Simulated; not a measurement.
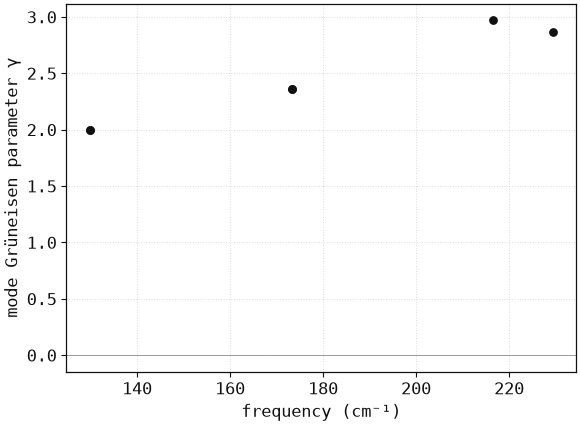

**Figure.** Mode Grüneisen parameters against frequency for Rh, space group Fm-3m (No. 225).

They run from 2.00 to 2.97; none is negative, so every mode shown stiffens under compression.

Computed with an electronic-structure code: mode Grüneisen parameters, minus d ln(frequency) over d ln(volume), from cells at 0.98 and 1.02 times the rest volume with shape and atoms relaxed, modes matched by rank; plane waves with PAW datasets, Γ-centred k mesh. Level: PBE, no spin polarisation.

wave cutoff 420 eV; k mesh 20×20×20; occupations Fermi–Dirac; smearing width 0.15 eV; phonon method linear response; q mesh 2×2×2.

Starting cell:
```xyz
1
Lattice="0.0000 1.9175 1.9175 1.9175 0.0000 1.9175 1.9175 1.9175 0.0000" Properties=species:S:1:pos:R:3 pbc="T T T"
Rh    0.0000    0.0000    0.0000
```

Keep in mind: metal sensitive to the k mesh.

Timing: 6 timed runs behind this took 1.3 to 52 s of wall time each (median 24 s), on one thread of Intel Xeon 6975P-C (Granite Rapids). The hosts were shared, so the times are rough. The program was a development build.
